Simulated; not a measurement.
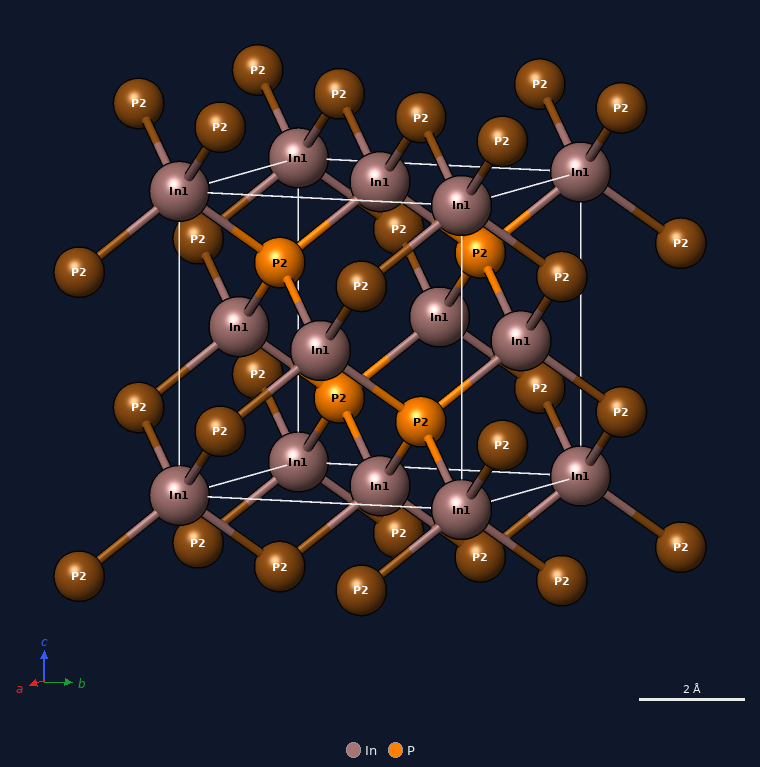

Figure 1. The starting structure (ball-and-stick view of the cell 4 times as large as that of the calculation, set on its symmetry axes, seen slightly off an axis; neighbours outside the cell are drawn fainter; atoms are numbered from 1 in the order of the input).

**Geometry relaxation, with input and output: InP (part 1 of 2)**

- system: InP (F-43m, 2 atoms in the cell)
- method: DFT PBEsol, scalar-relativistic, plane waves, PAW, no spin polarisation

The structure derives from an entry of the Crystallography Open Database. It belongs to a series of runs on one base structure; here: relaxed at 4 GPa. Figures and captions count atoms from 1; the log counts them from 0 in places.

**The program's output**
```
Engine: dft, x86_64-unknown-linux-gnu
Pseudopotentials: kind: paw
Pseudopotential: In, paw, valence charge 13, recommended cutoff 420 eV (normal), In.paw
Pseudopotential: P, paw, valence charge 5, recommended cutoff 420 eV (normal), P.paw
Functional definition: PBEsol
  exchange = pbesol_x
  correlation = pbesol_c
Crystal: 2 atoms, lattice volume = 50.777 Å³
Basis set: ecut = 420 eV, 965 PW (Γ), exchange–correlation on 60×60×60 points (8 copies of the dense FFT grid, shifted against one another)
Bands: 13, of which v1, the nominal top of the filled ones, is band 9 counted from 1 (8 counted from 0)
Symmetry: 24 space group operations
Space group: F-43m (ITA 216), of the structure as read, at distance tolerance 3.7e-5 Å
k-points: 47 of 1000 (time reversal used)
Non-local potential: In, projectors of the file, l = 0: 2, l = 1: 2, l = 2: 2, l = 3: 2
Non-local potential: P, projectors of the file, l = 0: 2, l = 1: 2, l = 2: 2
PAW form: soft (Blöchl's): semilocal exchange-correlation on the pseudo side does not see the compensation charge
PAW frozen core: In, regenerated for the run's functional, and the local potential with it (the file was generated under x = pbe(κ = 0.804, μ = 0.2195149727645171), c = pbe(β = 0.06672455060314922))
PAW frozen core: P, regenerated for the run's functional, and the local potential with it (the file was generated under x = pbe(κ = 0.804, μ = 0.2195149727645171), c = pbe(β = 0.06672455060314922))
PAW one-centre angular grid: In, 590 points (default); XC on 64 Gauss nodes
PAW one-centre angular grid: P, 110 points (default); XC on 64 Gauss nodes
Initial density: superposition of atomic densities (neutral atoms: chi_scale 0, normalization atom), corrected by the library's trained network
Initial wavefunctions: pseudopotential atomic-orbital guess
Functional: x = pbesol(κ = 0.804, μ = 0.12345679012345678), c = pbesol(β = 0.046)
SCF iter   1: F=—  HF=-6265.876788 eV  |F-HF|=—  |Δ(HF+E_count)|=         —  Δρ=5.44e-3  dr2=2.69e-2  ethr=1.77e-3  ⟨swp⟩=5.1  Hψ=3216  notcnv=0  defer=87
preconditioner: auto → none  [insulator: Δε(μ)=0.525 eV  Ē_g=14.593 eV  n_scr=14 (ndim 8)  ℏωp=22.1 eV  f_vac=0.021  ε∞_Penn≈3.3]
SCF iter   2: F=—  HF=-6265.867336 eV  |F-HF|=—  |Δ(HF+E_count)|=   9.45e-3  Δρ=1.81e-3  dr2=1.54e-3  ethr=1.49e-4  ⟨swp⟩=2.9  Hψ=1246  notcnv=0  defer=90
SCF iter   3: F=—  HF=-6265.866961 eV  |F-HF|=—  |Δ(HF+E_count)|=   3.75e-4  Δρ=5.15e-4  dr2=1.60e-4  ethr=8.57e-6  ⟨swp⟩=2.8  Hψ=1194  notcnv=0  defer=91
SCF iter   4: F=—  HF=-6265.866978 eV  |F-HF|=—  |Δ(HF+E_count)|=   1.71e-5  Δρ=2.46e-4  dr2=3.15e-5  ethr=8.90e-7  ⟨swp⟩=2.0  Hψ=717  notcnv=0  defer=91
SCF iter   5: F=—  HF=-6265.866989 eV  |F-HF|=—  |Δ(HF+E_count)|=   1.08e-5  Δρ=4.65e-5  dr2=1.58e-6  ethr=1.75e-7  ⟨swp⟩=2.2  Hψ=737  notcnv=0  defer=79
SCF iter   6: F=-6265.866989 eV  HF=-6265.866989 eV  |F-HF|=3.73e-9  |Δ(HF+E_count)|=   3.00e-7  Δρ=4.52e-6  dr2=8.33e-9  ethr=5.56e-10  ⟨swp⟩=13.5  Hψ=5654  notcnv=0
SCF 1 converged in 6 iterations: F = -6265.866989 eV  dr2 = 8.33e-9
  greatest PAW one-centre occupation: 0.981 electrons in one spin orbital (limit 2), on the In atom at site 0 (counted from 0), in its partial waves of l = 2
relax step   1: F+E_penalty+E_count = -6265.86698929 eV  Δ(F+E_penalty+E_count) = +0.000e0 eV  max|allowed force component| = 2.313e-16 eV/Å  Δτ_max = 0.0000 Å  P = +0.007 GPa  Ω = 50.777 Å³  (6 SCF iters, dr2 threshold 1.00e-7 eV, accepted)
Crystal: 2 atoms, lattice volume = 47.349 Å³
Basis set: ecut = 420 eV, 941 PW (Γ), exchange–correlation on 60×60×60 points (8 copies of the dense FFT grid, shifted against one another)
Initial density: handed on by an earlier stage of this run
Initial wavefunctions: those handed on with the density
iter 1 solved again at ethr=5.15e-5 eV; its pass at ethr=3.10e-3 eV (dr2=9.27e-3 eV) is discarded
SCF iter   1: F=—  HF=-6265.815222 eV  |F-HF|=—  |Δ(HF+E_count)|=         —  Δρ=3.25e-3  dr2=9.17e-3  ethr=5.15e-5  ⟨swp⟩=2.0  Hψ=3999  notcnv=0  defer=84
preconditioner: auto → none  [insulator: Δε(μ)=0.967 eV  Ē_g=14.879 eV  n_scr=14 (ndim 8)  ℏωp=22.9 eV  f_vac=0.000  ε∞_Penn≈3.4]
SCF iter   2: F=—  HF=-6265.812594 eV  |F-HF|=—  |Δ(HF+E_count)|=   2.63e-3  Δρ=1.12e-3  dr2=5.64e-4  ethr=5.09e-5  ⟨swp⟩=2.7  Hψ=932  notcnv=0  defer=89
SCF iter   3: F=—  HF=-6265.812556 eV  |F-HF|=—  |Δ(HF+E_count)|=   3.85e-5  Δρ=4.79e-4  dr2=9.53e-5  ethr=3.14e-6  ⟨swp⟩=3.0  Hψ=1155  notcnv=0  defer=89
SCF iter   4: F=—  HF=-6265.812582 eV  |F-HF|=—  |Δ(HF+E_count)|=   2.57e-5  Δρ=2.36e-4  dr2=2.43e-5  ethr=5.29e-7  ⟨swp⟩=2.5  Hψ=1028  notcnv=0  defer=79
SCF iter   5: F=—  HF=-6265.812583 eV  |F-HF|=—  |Δ(HF+E_count)|=   1.47e-6  Δρ=5.15e-5  dr2=1.15e-6  ethr=1.35e-7  ⟨swp⟩=2.0  Hψ=1034  notcnv=0  defer=80
SCF iter   6: F=-6265.812583 eV  HF=-6265.812583 eV  |F-HF|=1.69e-9  |Δ(HF+E_count)|=   4.33e-7  Δρ=5.63e-6  dr2=1.84e-8  ethr=1.11e-9  ⟨swp⟩=14.1  Hψ=5600  notcnv=0
SCF 2 converged in 6 iterations: F = -6265.812583 eV  dr2 = 1.84e-8
  Residual-converged pass: ⟨swp⟩=1.0  Hψ=799  notcnv=0  max |occ|·‖R‖ = 7.1e-9 eV (tolerance 1.0e-8 eV)  dr2=1.84e-8  dr2_onsite=1.26e-9  max |Δocc| = 0.0e0
relax step   2: F+E_penalty+E_count = -6265.81258344 eV  Δ(F+E_penalty+E_count) = +5.441e-2 eV  max|allowed force component| = 3.701e-17 eV/Å  Δτ_max = 0.0000 Å  P = +5.501 GPa  Ω = 47.349 Å³  energy of the carried Pulay correction = +8.112e-4 eV  (6 SCF iters, dr2 threshold 2.00e-7 eV, accepted)
Crystal: 2 atoms, lattice volume = 48.239 Å³
iter 1 solved again at ethr=4.07e-6 eV; its pass at ethr=3.10e-3 eV (dr2=7.33e-4 eV) is discarded
SCF iter   1: F=—  HF=-6265.838505 eV  |F-HF|=—  |Δ(HF+E_count)|=         —  Δρ=8.99e-4  dr2=7.30e-4  ethr=4.07e-6  ⟨swp⟩=3.0  Hψ=3875  notcnv=0  defer=89
preconditioner: auto → none  [insulator: Δε(μ)=0.836 eV  Ē_g=14.826 eV  n_scr=14 (ndim 8)  ℏωp=22.7 eV  f_vac=0.007  ε∞_Penn≈3.3]
SCF iter   2: F=—  HF=-6265.838304 eV  |F-HF|=—  |Δ(HF+E_count)|=   2.01e-4  Δρ=3.11e-4  dr2=4.66e-5  ethr=4.06e-6  ⟨swp⟩=2.0  Hψ=886  notcnv=0  defer=88
SCF iter   3: F=—  HF=-6265.838302 eV  |F-HF|=—  |Δ(HF+E_count)|=   1.84e-6  Δρ=1.34e-4  dr2=7.95e-6  ethr=2.59e-7  ⟨swp⟩=3.0  Hψ=1077  notcnv=0  defer=56
SCF iter   4: F=—  HF=-6265.838304 eV  |F-HF|=—  |Δ(HF+E_count)|=   2.35e-6  Δρ=6.08e-5  dr2=1.68e-6  ethr=4.42e-8  ⟨swp⟩=2.3  Hψ=1040  notcnv=0  defer=59
SCF iter   5: F=-6265.838304 eV  HF=-6265.838304 eV  |F-HF|=2.52e-8  |Δ(HF+E_count)|=   1.72e-7  Δρ=1.22e-5  dr2=6.52e-8  ethr=1.11e-9  ⟨swp⟩=12.9  Hψ=5771  notcnv=0
SCF 3 converged in 5 iterations: F = -6265.838304 eV  dr2 = 6.52e-8
relax step   3: F+E_penalty+E_count = -6265.83830444 eV  Δ(F+E_penalty+E_count) = -2.572e-2 eV  max|allowed force component| = 6.418e-17 eV/Å  Δτ_max = 0.0000 Å  P = +3.869 GPa  Ω = 48.239 Å³  energy of the carried Pulay correction = +5.953e-4 eV  (5 SCF iters, dr2 threshold 2.00e-7 eV, accepted)
Crystal: 2 atoms, lattice volume = 48.166 Å³
iter 1 solved again at ethr=2.24e-8 eV; its pass at ethr=3.10e-3 eV (dr2=4.03e-6 eV) is discarded
SCF iter   1: F=—  HF=-6265.836543 eV  |F-HF|=—  |Δ(HF+E_count)|=         —  Δρ=6.77e-5  dr2=4.24e-6  ethr=2.24e-8  ⟨swp⟩=2.8  Hψ=3624  notcnv=0  defer=12
preconditioner: auto → none  [insulator: Δε(μ)=0.852 eV  Ē_g=14.825 eV  n_scr=14 (ndim 8)  ℏωp=22.7 eV  f_vac=0.005  ε∞_Penn≈3.3]
SCF iter   2: F=—  HF=-6265.836542 eV  |F-HF|=—  |Δ(HF+E_count)|=   8.07e-7  Δρ=2.14e-5  dr2=2.42e-7  ethr=2.24e-8  ⟨swp⟩=2.0  Hψ=801  notcnv=0  defer=23
SCF iter   3: F=-6265.836542 eV  HF=-6265.836542 eV  |F-HF|=1.75e-10  |Δ(HF+E_count)|=   5.91e-8  Δρ=8.65e-6  dr2=3.21e-8  ethr=2.37e-10  ⟨swp⟩=12.6  Hψ=5248  notcnv=0
SCF 4 converged in 3 iterations: F = -6265.836542 eV  dr2 = 3.21e-8
relax step   4: F+E_penalty+E_count = -6265.83654181 eV  Δ(F+E_penalty+E_count) = +1.763e-3 eV  max|allowed force component| = 6.592e-17 eV/Å  Δτ_max = 0.0000 Å  P = +3.997 GPa  Ω = 48.166 Å³  energy of the carried Pulay correction = +6.127e-4 eV  (3 SCF iters, dr2 threshold 4.27e-8 eV, accepted)
Initial wavefunctions: pseudopotential atomic-orbital guess (no wavefunctions were taken with the density)
iter 1 solved again at ethr=1.56e-6 eV; its pass at ethr=3.10e-3 eV (dr2=2.82e-4 eV) is discarded
SCF iter   1: F=—  HF=-6265.835950 eV  |F-HF|=—  |Δ(HF+E_count)|=         —  Δρ=7.35e-5  dr2=4.37e-7  ethr=1.56e-6  ⟨swp⟩=3.0  Hψ=4829  notcnv=0  defer=91
eigensolver tolerance schedule: the retry pair's looser diagonalisation over-reported the residual by 642.65 of it (diagonalisation noise at 0.48 of the residual, at the tolerance the schedule requests for it); recorded, not acted on — ethr = c·dr2/N_el stays at c = 1.0e-1
preconditioner: auto → none  [insulator: Δε(μ)=0.851 eV  Ē_g=14.826 eV  n_scr=14 (ndim 8)  ℏωp=22.7 eV  f_vac=0.005  ε∞_Penn≈3.3]
SCF iter   2: F=—  HF=-6265.835950 eV  |F-HF|=—  |Δ(HF+E_count)|=   6.28e-8  Δρ=3.49e-5  dr2=1.02e-7  ethr=2.43e-9  ⟨swp⟩=2.4  Hψ=1042  notcnv=0  defer=87
SCF iter   3: F=—  HF=-6265.835950 eV  |F-HF|=—  |Δ(HF+E_count)|=   9.49e-8  Δρ=4.87e-6  dr2=4.89e-9  ethr=5.65e-10  ⟨swp⟩=3.0  Hψ=1073  notcnv=0  defer=87
SCF iter   4: F=—  HF=-6265.835950 eV  |F-HF|=—  |Δ(HF+E_count)|=   1.11e-9  Δρ=1.23e-6  dr2=7.29e-10  ethr=2.72e-11  ⟨swp⟩=2.0  Hψ=1035  notcnv=0  defer=87
SCF iter   5: F=—  HF=-6265.835950 eV  |F-HF|=—  |Δ(HF+E_count)|=  2.16e-10  Δρ=3.36e-7  dr2=2.22e-11  ethr=4.05e-12  ⟨swp⟩=2.9  Hψ=1205  notcnv=0  defer=87
SCF iter   6: F=-6265.835950 eV  HF=-6265.835950 eV  |F-HF|=2.73e-12  |Δ(HF+E_count)|=  9.09e-12  Δρ=6.37e-8  dr2=6.57e-13  ethr=1.00e-12  ⟨swp⟩=11.3  Hψ=4007  notcnv=0
SCF 5 converged in 6 iterations: F = -6265.835950 eV  dr2 = 6.57e-13
relax step   5: F+E_penalty+E_count = -6265.83595037 eV  Δ(F+E_penalty+E_count) = +5.914e-4 eV  max|allowed force component| = 8.674e-17 eV/Å  Δτ_max = 0.0000 Å  P = +3.993 GPa  Ω = 48.166 Å³  stress off target by 7.08e-3 GPa  SCF on the basis re-selected at this cell (its energy is not comparable with the rows above)  (6 SCF iters)
```

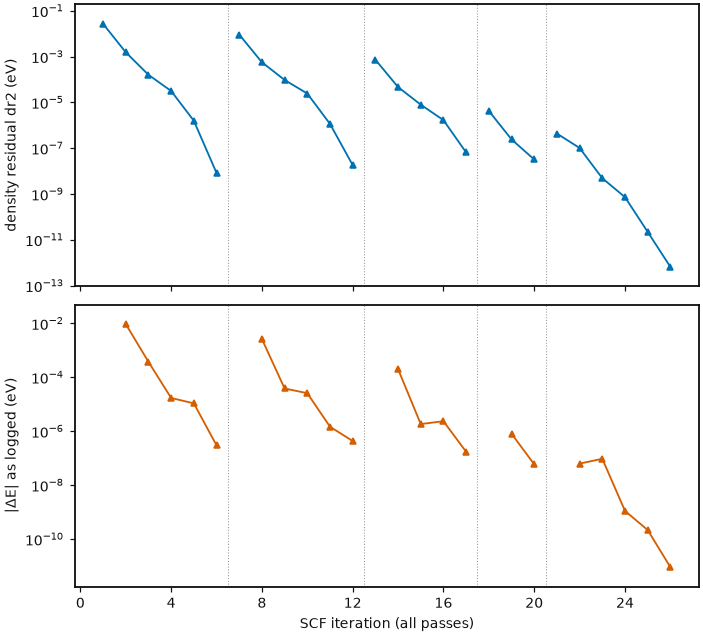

Figure 2. Convergence of the self-consistent field: density residual dr2 and size of the energy change against the SCF iteration. The dotted lines part the SCF passes of the relaxation: geometry steps, rejected trials and re-solves on a re-selected basis. The 5 passes take 3 to 6 iterations each, 26 in all.

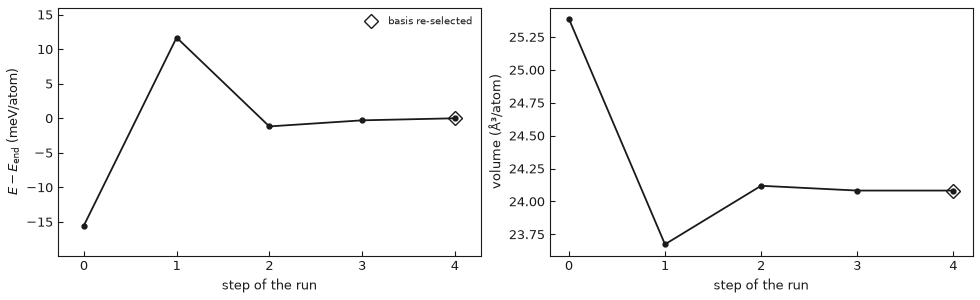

Figure 3. Progress of the relaxation, step by step (the first geometry is step 0 here and step 1 in the log).

Timing: the PBEsol cell relaxation behind this (2 atoms in its input) took 15 s of wall time on one thread of Intel Xeon 6975P-C (Granite Rapids), with a peak memory of 0.41 GiB. Launch command: `dft run input.yaml --threads 1 --pin off --max-ram 3072MiB --backend cpu --events-out ev --progress --plain --runs-dir out`. The host was shared, and the program was a development build.
